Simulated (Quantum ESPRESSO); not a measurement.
# MoSe2: 7 runs along one coordinate

System: MoSe2 (P6₃/mmc, 6 atoms in the cell).
Method: Kohn-Sham DFT of a periodic cell, PBE, SSSP 1.3 efficiency PBE, no spin polarisation (Quantum ESPRESSO 7.5).

The 7 runs differ only in the geometry, by an even scaling of the cell at fixed fractional positions. The structure derives from an entry of the Crystallography Open Database.

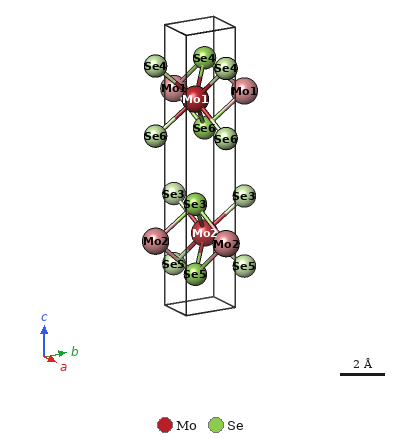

Figure 1. The structure of run 4 (ball-and-stick view of the cell of the calculation, seen slightly off an axis; neighbours outside the cell are drawn fainter; atoms are numbered from 1 in the order of the input).

## Input file of run 4
```
&CONTROL
  calculation = 'scf'
  prefix = 'pwscf'
  outdir = './tmp'
  pseudo_dir = './pseudo'
  tprnfor = .true.
  tstress = .true.
  disk_io = 'low'
/
&SYSTEM
  ibrav = 0
  nat = 6
  ntyp = 2
  ecutwfc = 60
  ecutrho = 440
  nbnd = 36
  occupations = 'smearing'
  smearing = 'fd'
  degauss = 0.00367493
/
&ELECTRONS
  conv_thr = 1.2d-09
  electron_maxstep = 120
  mixing_beta = 0.5
/
ATOMIC_SPECIES
Mo    95.9500 Mo_ONCV_PBE-1.0.oncvpsp.upf
Se    78.9710 Se_pbe_v1.uspp.F.UPF
CELL_PARAMETERS angstrom
   3.2880000000    0.0000000000    0.0000000000
  -1.6440000000    2.8474915276    0.0000000000
   0.0000000000    0.0000000000   12.9000000000
ATOMIC_POSITIONS crystal
Mo     0.6666666667    0.3333333333    0.7500000000
Mo     0.3333333333    0.6666666667    0.2500000000
Se     0.6666666667    0.3333333333    0.3750000000
Se     0.3333333333    0.6666666667    0.8750000000
Se     0.6666666667    0.3333333333    0.1250000000
Se     0.3333333333    0.6666666667    0.6250000000
K_POINTS automatic
9 9 2 0 0 0
```

## File bands.in of run 4
```
&CONTROL
  calculation = 'bands'
  prefix = 'pwscf'
  outdir = './tmp'
  pseudo_dir = './pseudo'
  disk_io = 'low'
  verbosity = 'high'
/
&SYSTEM
  ibrav = 0
  nat = 6
  ntyp = 2
  ecutwfc = 60
  ecutrho = 440
  nbnd = 36
  occupations = 'smearing'
  smearing = 'fd'
  degauss = 0.00367493
/
&ELECTRONS
  conv_thr = 1d-08
  electron_maxstep = 120
  mixing_beta = 0.5
  diago_full_acc = .true.
/
ATOMIC_SPECIES
Mo    95.9500 Mo_ONCV_PBE-1.0.oncvpsp.upf
Se    78.9710 Se_pbe_v1.uspp.F.UPF
CELL_PARAMETERS angstrom
   3.2880000000    0.0000000000    0.0000000000
  -1.6440000000    2.8474915276    0.0000000000
   0.0000000000    0.0000000000   12.9000000000
ATOMIC_POSITIONS crystal
Mo     0.6666666667    0.3333333333    0.7500000000
Mo     0.3333333333    0.6666666667    0.2500000000
Se     0.6666666667    0.3333333333    0.3750000000
Se     0.3333333333    0.6666666667    0.8750000000
Se     0.6666666667    0.3333333333    0.1250000000
Se     0.3333333333    0.6666666667    0.6250000000
K_POINTS crystal
60
 0.0000000000  0.0000000000  0.0000000000 1
 0.0555555556  0.0000000000  0.0000000000 1
 0.1111111111  0.0000000000  0.0000000000 1
 0.1666666667  0.0000000000  0.0000000000 1
 0.2222222222  0.0000000000  0.0000000000 1
 0.2777777778  0.0000000000  0.0000000000 1
 0.3333333333  0.0000000000  0.0000000000 1
 0.3888888889  0.0000000000  0.0000000000 1
 0.4444444444  0.0000000000  0.0000000000 1
 0.5000000000  0.0000000000  0.0000000000 1
 0.4666666667  0.0666666667  0.0000000000 1
 0.4333333333  0.1333333333  0.0000000000 1
 0.4000000000  0.2000000000  0.0000000000 1
 0.3666666667  0.2666666667  0.0000000000 1
 0.3333333333  0.3333333333  0.0000000000 1
 0.3030303030  0.3030303030  0.0000000000 1
 0.2727272727  0.2727272727  0.0000000000 1
 0.2424242424  0.2424242424  0.0000000000 1
 0.2121212121  0.2121212121  0.0000000000 1
 0.1818181818  0.1818181818  0.0000000000 1
 0.1515151515  0.1515151515  0.0000000000 1
 0.1212121212  0.1212121212  0.0000000000 1
 0.0909090909  0.0909090909  0.0000000000 1
 0.0606060606  0.0606060606  0.0000000000 1
 0.0303030303  0.0303030303  0.0000000000 1
 0.0000000000  0.0000000000  0.0000000000 1
 0.0000000000  0.0000000000  0.5000000000 1
 0.0500000000  0.0000000000  0.5000000000 1
 0.1000000000  0.0000000000  0.5000000000 1
 0.1500000000  0.0000000000  0.5000000000 1
 0.2000000000  0.0000000000  0.5000000000 1
 0.2500000000  0.0000000000  0.5000000000 1
 0.3000000000  0.0000000000  0.5000000000 1
 0.3500000000  0.0000000000  0.5000000000 1
 0.4000000000  0.0000000000  0.5000000000 1
 0.4500000000  0.0000000000  0.5000000000 1
 0.5000000000  0.0000000000  0.5000000000 1
 0.4666666667  0.0666666667  0.5000000000 1
 0.4333333333  0.1333333333  0.5000000000 1
 0.4000000000  0.2000000000  0.5000000000 1
 0.3666666667  0.2666666667  0.5000000000 1
 0.3333333333  0.3333333333  0.5000000000 1
 0.3076923077  0.3076923077  0.5000000000 1
 0.2820512821  0.2820512821  0.5000000000 1
 0.2564102564  0.2564102564  0.5000000000 1
 0.2307692308  0.2307692308  0.5000000000 1
 0.2051282051  0.2051282051  0.5000000000 1
 0.1794871795  0.1794871795  0.5000000000 1
 0.1538461538  0.1538461538  0.5000000000 1
 0.1282051282  0.1282051282  0.5000000000 1
 0.1025641026  0.1025641026  0.5000000000 1
 0.0769230769  0.0769230769  0.5000000000 1
 0.0512820513  0.0512820513  0.5000000000 1
 0.0256410256  0.0256410256  0.5000000000 1
 0.0000000000  0.0000000000  0.5000000000 1
 0.5000000000  0.0000000000  0.5000000000 1
 0.5000000000  0.0000000000  0.0000000000 1
 0.3333333333  0.3333333333  0.0000000000 1
 0.3333333333  0.3333333333  0.2500000000 1
 0.3333333333  0.3333333333  0.5000000000 1
```

Command:
```bash
OMP_NUM_THREADS=1 mpirun -n 2 pw.x -nk 2 -in pw.in > pw.out
OMP_NUM_THREADS=1 mpirun -n 2 pw.x -nk 2 -in bands.in > bands.out
```

Run 2 has the same physical settings and fractional positions; its lattice vectors (Å) are:
```
   3.243562    0.000000    0.000000
  -1.621781    2.809007    0.000000
   0.000000    0.000000   12.725654
```

## Results, with one run withheld

```csv
run,volume per atom (Å³),"free energy per atom, from the lowest run given (meV)",pressure (GPa),gap on the mesh (eV)
1,18.922,127.37,18.54,0.89
2,19.324,?,?,?
3,19.727,53.31,11.11,0.89
4,20.129,29.35,7.94,0.89
5,20.532,12.96,5.08,0.89
6,20.935,3.40,2.50,0.88
7,21.337,0.00,0.18,0.88
```

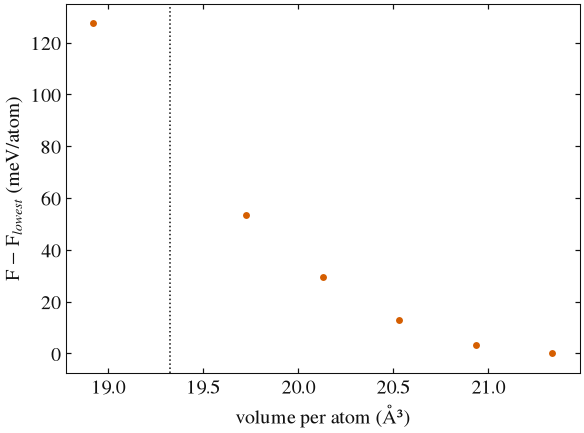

Figure 2. Free energy per atom of the runs given; the dotted line marks run 2.

Estimate the energy of run 2 from the others.

A cubic polynomial in V^(−2/3) (the Birch–Murnaghan form), fitted to the 6 runs given, misses them by at most 0.02 meV per atom. With x = V^(−2/3) − 0.13466 Å⁻², it reads F = 24.265 + 10109 x + 1.0605e+06 x² + 1.7571e+06 x³ (meV per atom). At run 2 it gives 85.71 meV per atom, and the run itself gives 85.68. The slope of the fit gives a pressure −dF/dV of 14.68 GPa there, and the run prints 14.63 GPa. The two needn't agree exactly: the fit is approximate, and the printed stress is taken on a finite basis. The fit has no minimum inside this range.

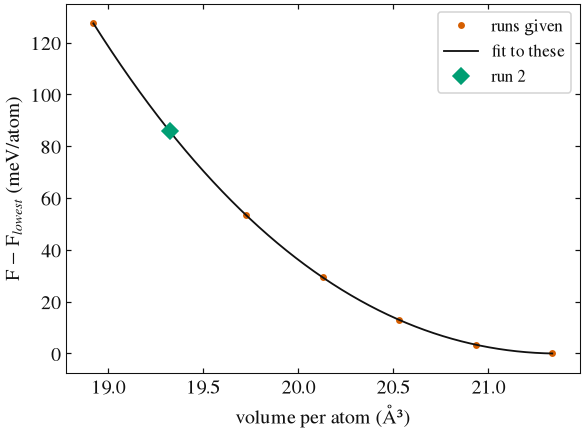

Figure 3. The fit and the withheld run.

## Some lines of the output (run 2)
```
[...]
     total energy              =    -448.74777024 Ry
     total energy              =    -448.74581701 Ry
     total energy              =    -448.95903668 Ry
     total energy              =    -448.95981188 Ry
     total energy              =    -448.95997866 Ry
     total energy              =    -448.96003261 Ry
     total energy              =    -448.96003506 Ry
     total energy              =    -448.96003546 Ry
     total energy              =    -448.96003554 Ry
     the Fermi energy is    11.8127 ev
!    total energy              =    -448.96003554 Ry
     The total energy is F=E-TS. E is the sum of the following terms:
     Computing stress (Cartesian axis) and pressure
          total   stress  (Ry/bohr**3)                   (kbar)     P=      146.32
```

Wall times with 6 atoms in the input: PBE single point (6 runs), 68 to 83 s each; PBE band structure, 4.1 min. They ran on 2 MPI ranks of Intel Xeon Platinum 8259CL (Skylake/Cascade Lake). The times give a sense of scale, and aren't a controlled comparison. The hosts were shared, so the times are rough.
